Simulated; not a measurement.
## Single-point calculation of C (part 1 of 2)

- system: C (slab, 20 atoms in the cell)
- method: DFT PBEsol, scalar-relativistic, plane waves, PAW, no spin polarisation

The structure derives from a Materials Project entry. It belongs to a series of runs on one base structure; here: (1 0 1) slab cut from the bulk. Figures and captions count atoms from 1; the log counts them from 0 in places.

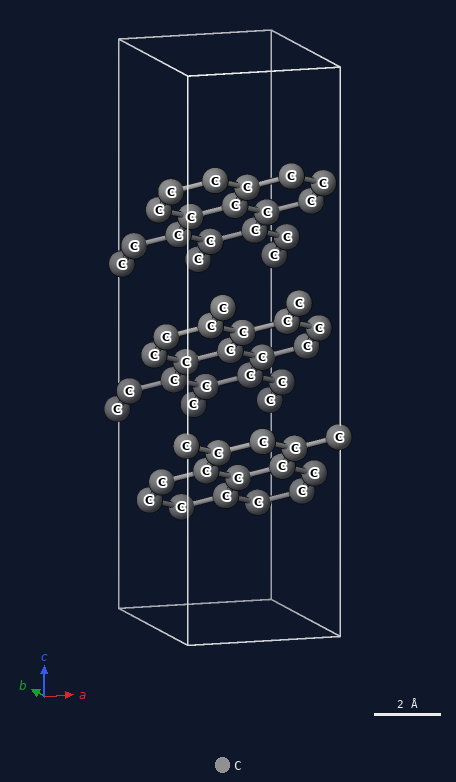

The input geometry (ball-and-stick view of the 2 × 1 repeat of the cell, with the vacuum cut short, seen slightly off an axis). An atom can appear more than once, as a periodic image. Near neighbours in the periodic cell (some may lie outside the picture): C has 2 C at 1.42 Å; C has 3 C at 1.42 Å.

### Summary

- outcome: converged
- electrons treated: 80
- free energy: −4926.8197 eV
- work function, top face: 5.76 eV
- work function, bottom face: 5.76 eV
- Fermi energy: −0.542 eV
- gap on the k-point mesh: none (metallic)
- work function (upper face): 5.76 eV
- largest force (length of the vector): 2.569 eV/Å
- hardware: 2 threads of Intel Xeon (Granite Rapids), 32 GiB of memory available, shared host
- wall time: 23 s (CPU time 46 s)
- peak memory: 0.82 GiB

### Remarks

Warnings of the run: the exchange-correlation potential is rough where the density is thin.

### Input
```yaml
crystal:
  lattice:
    - [2.4588631543, 0.0, 0.0]
    - [0.0, 6.7297643143, 0.0]
    - [0.0, 0.0, 25.7104541832]
  atoms:
    - { symbol: C, position: [0.5, 0.6445927086, 0.2917101326] }
    - { symbol: C, position: [0.0, 0.5557666168, 0.306597353] }
    - { symbol: C, position: [0.0, 0.3780458171, 0.3363426342] }
    - { symbol: C, position: [0.5, 0.2892197253, 0.3512298546] }
    - { symbol: C, position: [0.5, 0.1114989255, 0.3809751358] }
    - { symbol: C, position: [0.0, 0.0226728338, 0.3958623562] }
    - { symbol: C, position: [0.0, 0.844952034, 0.4256076374] }
    - { symbol: C, position: [0.5, 0.7561259422, 0.4404948578] }
    - { symbol: C, position: [0.5, 0.5784051425, 0.470240139] }
    - { symbol: C, position: [0.0, 0.4895790507, 0.4851273594] }
    - { symbol: C, position: [0.0, 0.311858251, 0.5148726406] }
    - { symbol: C, position: [0.5, 0.2230321592, 0.529759861] }
    - { symbol: C, position: [0.5, 0.0453113594, 0.5595051422] }
    - { symbol: C, position: [0.0, 0.9564852677, 0.5743923626] }
    - { symbol: C, position: [0.0, 0.7787644679, 0.6041376438] }
    - { symbol: C, position: [0.5, 0.6899383761, 0.6190248642] }
    - { symbol: C, position: [0.5, 0.5122175764, 0.6487701454] }
    - { symbol: C, position: [0.0, 0.4233914846, 0.6636573658] }
    - { symbol: C, position: [0.0, 0.2456706848, 0.693402647] }
    - { symbol: C, position: [0.5, 0.1568445931, 0.7082898674] }
basis:
  ecutwfc: 420
kpoints:
  mp_grid: { grid: [11, 4, 1] }
hamiltonian:
  xc: pbesol
scf:
  occupations: { method: gaussian, width: 0.05 }
output:
  forces: true
  stress: true
  eigenvalues: true
  write_density: true
  write_potential: true
  elf: true
  volumetric_format: npy
efield:
  axis: 3
  dipole_correction: true
  ramp_width: 0.04
```

Launch command:
```bash
dft run input.yaml --threads 2 --pin off --max-ram 5120MiB --backend cpu --events-out ev --progress --plain --runs-dir out
```

### The program's output
```
Engine: dft, x86_64-unknown-linux-gnu
Pseudopotentials: kind: paw
Pseudopotential: C, paw, valence charge 4, recommended cutoff 420 eV (normal), C.paw
Functional definition: PBEsol
  exchange = pbesol_x
  correlation = pbesol_c
Crystal: 20 atoms, lattice volume = 425.446 Å³
Basis set: ecut = 420 eV, 8259 PW (Γ), exchange–correlation on 36×90×360 points (8 copies of the dense FFT grid, shifted against one another)
Bands: 60, of which v1, the nominal top of the filled ones, is band 40 counted from 1 (39 counted from 0)
Symmetry: 2 space group operations
k-points: 18 of 44 (time reversal used)
Non-local potential: C, projectors of the file, l = 0: 2, l = 1: 2, l = 2: 1
PAW form: soft (Blöchl's): semilocal exchange-correlation on the pseudo side does not see the compensation charge
PAW frozen core: C, regenerated for the run's functional, and the local potential with it (the file was generated under x = pbe(κ = 0.804, μ = 0.2195149727645171), c = pbe(β = 0.06672455060314922))
PAW one-centre angular grid: C, 110 points (default); XC on 64 Gauss nodes
Initial density: superposition of atomic densities (neutral atoms: chi_scale 0, normalization atom), corrected by the library's trained network
Initial wavefunctions: pseudopotential atomic-orbital guess
Functional: x = pbesol(κ = 0.804, μ = 0.12345679012345678), c = pbesol(β = 0.046)
SCF iter   1: F=—  HF=-4927.041106 eV  |F-HF|=—  |Δ(HF+E_count)|=         —  Δρ=1.45e-2  dr2=9.74e-1  ethr=1.77e-3  p=0.000 e·Å  D=5.69e-12 V/Å  ΔV_dip=-0.00 eV  dr2_dipole=2.39e-8  V_vac-E_F(+/−)=6.39/6.39 eV  ⟨swp⟩=12.2  Hψ=7254  notcnv=0  defer=190
efield: sawtooth ramp at fractional position 0.9800 (placed from the atoms, in the widest stretch of the axis that holds none; the zero of the levels goes with the place), width 0.0400; the density the first Hamiltonian is built on has a dipole p = 0.000 e·Å; the dipole correction subtracts the counter field D = 5.69e-12 V/Å, which shifts the + side's vacuum level by -0.00 eV against the − side's; the planar-averaged density in the ramp window peaks in size at 1.4e-5 e/Å³
preconditioner: auto → LDOS  [metal: Δε(μ)=0.043 eV  Ē_g=14.429 eV  σ=0.050 eV  W_gap=0.45  n_scr=60 (ndim 8)  ℏωp=16.1 eV  f_vac=0.521  D(μ)=9.63/eV (n_scr^D=60)  β→1.0]
SCF iter   2: F=—  HF=-4926.957042 eV  |F-HF|=—  |Δ(HF+E_count)|=   8.41e-2  Δρ=9.73e-3  dr2=8.16e-1  ethr=1.22e-3  p=-0.000 e·Å  D=-7.20e-5 V/Å  ΔV_dip=0.00 eV  dr2_dipole=1.59e-6  V_vac-E_F(+/−)=6.11/6.11 eV  ⟨swp⟩=3.1  Hψ=1922  notcnv=0  defer=238
SCF iter   3: F=—  HF=-4926.893873 eV  |F-HF|=—  |Δ(HF+E_count)|=   6.32e-2  Δρ=7.66e-3  dr2=4.16e-1  ethr=1.02e-3  p=0.000 e·Å  D=1.67e-5 V/Å  ΔV_dip=-0.00 eV  dr2_dipole=5.48e-5  V_vac-E_F(+/−)=6.01/6.01 eV  ⟨swp⟩=2.0  Hψ=928  notcnv=0  defer=238
SCF iter   4: F=—  HF=-4926.905702 eV  |F-HF|=—  |Δ(HF+E_count)|=   1.18e-2  Δρ=6.80e-3  dr2=4.15e-1  ethr=5.19e-4  p=-0.000 e·Å  D=-8.55e-5 V/Å  ΔV_dip=0.00 eV  dr2_dipole=5.85e-4  V_vac-E_F(+/−)=5.83/5.82 eV  ⟨swp⟩=3.2  Hψ=1698  notcnv=0  defer=242
SCF iter   5: F=—  HF=-4926.851820 eV  |F-HF|=—  |Δ(HF+E_count)|=   5.39e-2  Δρ=3.95e-3  dr2=1.44e-1  ethr=5.18e-4  p=-0.000 e·Å  D=-3.13e-5 V/Å  ΔV_dip=0.00 eV  dr2_dipole=1.02e-4  V_vac-E_F(+/−)=5.63/5.63 eV  ⟨swp⟩=2.5  Hψ=1443  notcnv=0  defer=242
SCF iter   6: F=—  HF=-4926.828608 eV  |F-HF|=—  |Δ(HF+E_count)|=   2.32e-2  Δρ=2.45e-3  dr2=6.06e-2  ethr=1.80e-4  p=-0.000 e·Å  D=-1.70e-5 V/Å  ΔV_dip=0.00 eV  dr2_dipole=2.38e-5  V_vac-E_F(+/−)=5.50/5.50 eV  ⟨swp⟩=2.2  Hψ=1435  notcnv=0  defer=243
SCF iter   7: F=—  HF=-4926.811544 eV  |F-HF|=—  |Δ(HF+E_count)|=   1.71e-2  Δρ=1.74e-3  dr2=2.23e-2  ethr=7.58e-5  p=-0.000 e·Å  D=-2.77e-5 V/Å  ΔV_dip=0.00 eV  dr2_dipole=4.78e-6  V_vac-E_F(+/−)=5.47/5.47 eV  ⟨swp⟩=2.1  Hψ=1302  notcnv=0  defer=243
SCF iter   8: F=—  HF=-4926.810996 eV  |F-HF|=—  |Δ(HF+E_count)|=   5.47e-4  Δρ=1.20e-3  dr2=8.16e-3  ethr=2.78e-5  p=-0.000 e·Å  D=-3.34e-5 V/Å  ΔV_dip=0.00 eV  dr2_dipole=8.29e-7  V_vac-E_F(+/−)=5.60/5.60 eV  ⟨swp⟩=2.4  Hψ=1543  notcnv=0  defer=246
SCF iter   9: F=—  HF=-4926.814523 eV  |F-HF|=—  |Δ(HF+E_count)|=   3.53e-3  Δρ=6.62e-4  dr2=1.99e-3  ethr=1.02e-5  p=-0.000 e·Å  D=-3.09e-5 V/Å  ΔV_dip=0.00 eV  dr2_dipole=1.87e-6  V_vac-E_F(+/−)=5.71/5.71 eV  ⟨swp⟩=2.0  Hψ=1425  notcnv=0  defer=246
SCF iter  10: F=—  HF=-4926.817476 eV  |F-HF|=—  |Δ(HF+E_count)|=   2.95e-3  Δρ=3.64e-4  dr2=7.00e-4  ethr=2.48e-6  p=-0.000 e·Å  D=-2.74e-5 V/Å  ΔV_dip=0.00 eV  dr2_dipole=6.23e-7  V_vac-E_F(+/−)=5.75/5.75 eV  ⟨swp⟩=2.0  Hψ=1464  notcnv=0  defer=251
SCF iter  11: F=—  HF=-4926.818477 eV  |F-HF|=—  |Δ(HF+E_count)|=   1.00e-3  Δρ=2.12e-4  dr2=1.60e-4  ethr=8.75e-7  p=-0.000 e·Å  D=-2.48e-5 V/Å  ΔV_dip=0.00 eV  dr2_dipole=6.42e-7  V_vac-E_F(+/−)=5.76/5.76 eV  ⟨swp⟩=2.0  Hψ=1351  notcnv=0  defer=251
SCF iter  12: F=—  HF=-4926.819340 eV  |F-HF|=—  |Δ(HF+E_count)|=   8.63e-4  Δρ=1.35e-4  dr2=5.81e-5  ethr=1.99e-7  p=-0.000 e·Å  D=-1.99e-5 V/Å  ΔV_dip=0.00 eV  dr2_dipole=7.46e-9  V_vac-E_F(+/−)=5.76/5.76 eV  ⟨swp⟩=2.2  Hψ=1422  notcnv=0  defer=251
SCF iter  13: F=—  HF=-4926.819642 eV  |F-HF|=—  |Δ(HF+E_count)|=   3.02e-4  Δρ=8.60e-5  dr2=3.57e-5  ethr=7.27e-8  p=-0.000 e·Å  D=-1.46e-5 V/Å  ΔV_dip=0.00 eV  dr2_dipole=1.02e-7  V_vac-E_F(+/−)=5.76/5.76 eV  ⟨swp⟩=2.5  Hψ=1521  notcnv=0  defer=251
SCF iter  14: F=—  HF=-4926.819681 eV  |F-HF|=—  |Δ(HF+E_count)|=   3.83e-5  Δρ=6.12e-5  dr2=2.02e-5  ethr=4.46e-8  p=-0.000 e·Å  D=-9.43e-6 V/Å  ΔV_dip=0.00 eV  dr2_dipole=3.95e-7  V_vac-E_F(+/−)=5.76/5.76 eV  ⟨swp⟩=2.1  Hψ=1397  notcnv=0  defer=251
SCF iter  15: F=—  HF=-4926.819688 eV  |F-HF|=—  |Δ(HF+E_count)|=   7.62e-6  Δρ=3.34e-5  dr2=4.37e-6  ethr=2.52e-8  p=-0.000 e·Å  D=-6.84e-6 V/Å  ΔV_dip=0.00 eV  dr2_dipole=2.04e-7  V_vac-E_F(+/−)=5.76/5.76 eV  ⟨swp⟩=2.0  Hψ=1305  notcnv=0  defer=251
SCF iter  16: F=—  HF=-4926.819693 eV  |F-HF|=—  |Δ(HF+E_count)|=   4.94e-6  Δρ=2.08e-5  dr2=1.75e-6  ethr=5.46e-9  p=-0.000 e·Å  D=-4.62e-6 V/Å  ΔV_dip=0.00 eV  dr2_dipole=1.33e-7  V_vac-E_F(+/−)=5.76/5.76 eV  ⟨swp⟩=2.1  Hψ=1357  notcnv=0  defer=251
SCF iter  17: F=—  HF=-4926.819697 eV  |F-HF|=—  |Δ(HF+E_count)|=   3.79e-6  Δρ=1.41e-5  dr2=1.54e-6  ethr=2.19e-9  p=-0.000 e·Å  D=-3.36e-6 V/Å  ΔV_dip=0.00 eV  dr2_dipole=2.71e-8  V_vac-E_F(+/−)=5.76/5.76 eV  ⟨swp⟩=2.0  Hψ=1374  notcnv=0  defer=251
SCF iter  18: F=—  HF=-4926.819697 eV  |F-HF|=—  |Δ(HF+E_count)|=   1.08e-7  Δρ=8.95e-6  dr2=3.90e-7  ethr=1.92e-9  p=-0.000 e·Å  D=-2.31e-6 V/Å  ΔV_dip=0.00 eV  dr2_dipole=2.79e-8  V_vac-E_F(+/−)=5.76/5.76 eV  ⟨swp⟩=2.0  Hψ=1288  notcnv=0  defer=251
SCF iter  19: F=—  HF=-4926.819698 eV  |F-HF|=—  |Δ(HF+E_count)|=   5.11e-7  Δρ=6.64e-6  dr2=1.90e-7  ethr=4.87e-10  p=-0.000 e·Å  D=-1.96e-6 V/Å  ΔV_dip=0.00 eV  dr2_dipole=1.32e-8  V_vac-E_F(+/−)=5.76/5.76 eV  ⟨swp⟩=2.0  Hψ=1372  notcnv=0  defer=251
SCF iter  20: F=-4926.819699 eV  HF=-4926.819698 eV  |F-HF|=9.65e-7  |Δ(HF+E_count)|=   3.36e-7  Δρ=4.77e-6  dr2=8.40e-8  ethr=1.25e-10  p=-0.000 e·Å  D=-1.66e-6 V/Å  ΔV_dip=0.00 eV  dr2_dipole=1.00e-8  V_vac-E_F(+/−)=5.76/5.76 eV  ⟨swp⟩=37.9  Hψ=11821  notcnv=0
SCF 1 converged in 20 iterations: F = -4926.819699 eV  dr2 = 8.40e-8
  greatest PAW one-centre occupation: 0.699 electrons in one spin orbital (limit 2), on the C atom at site 0 (counted from 0), in its partial waves of l = 0
```

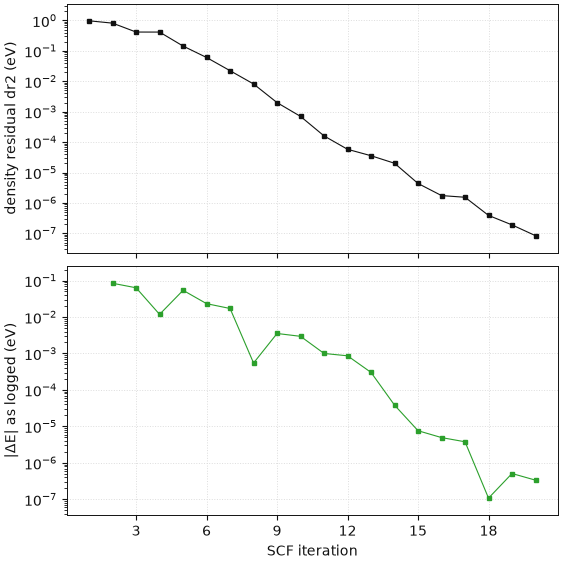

Convergence of the self-consistent field: density residual dr2 and size of the energy change against the SCF iteration. The residual falls at every step.
